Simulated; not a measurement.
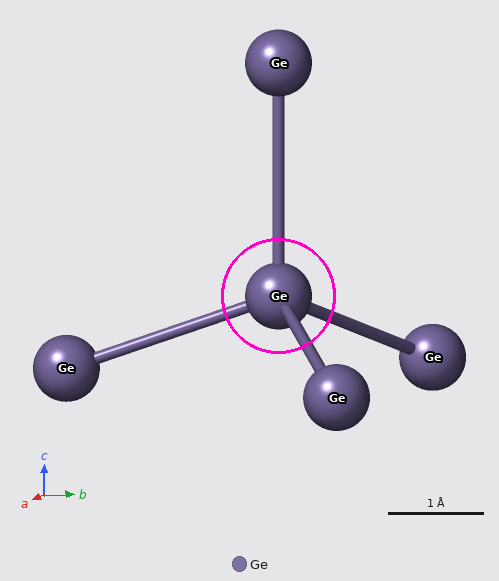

Perfect Ge. Style: ball-and-stick. Shown: the atoms within 3.8 Å of one point, slightly off an axis.

Computed with DFT PBEsol, scalar-relativistic, plane waves, PAW. (plane-wave cutoff 420 eV; k-point mesh 3 × 3 × 3; occupations gaussian; smearing width 0.1 eV; no spin polarisation) The cell is small and the k-mesh coarse, so the numbers are rough. The axes drawn are those of the host's conventional cell.

A germanium atom is replaced by zirconium at the ringed place, in charge state 0. The supercell has 32 sites, and the atoms are relaxed at the host's cell.

How do the neighbours respond?

In the host the Ge atom has 4 Ge at 2.45 to 2.47 Å; the Zr atom ends with 4 Ge at 2.60 to 2.61 Å. Of the host's atoms, a germanium atom moves furthest from its site, by 0.20 Å. Relaxing the atoms from the host's sites lowers the energy by 0.58 eV. At a tolerance of 0.02 Å the relaxed supercell has space group Cm.

The relaxed defect, seen from the same direction:

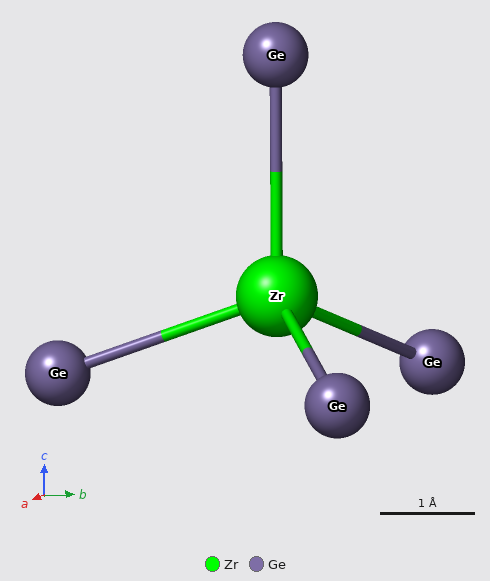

Wall time of the runs with 32 atoms in the input, where recorded: PBEsol single point, 33 s on 4 threads of Arm Neoverse V2; PBEsol relaxation, 10 min on 4 threads of Arm Neoverse V1. Each time covers all that its run computed. The machines were shared, so the times are rough. The program was a development build.
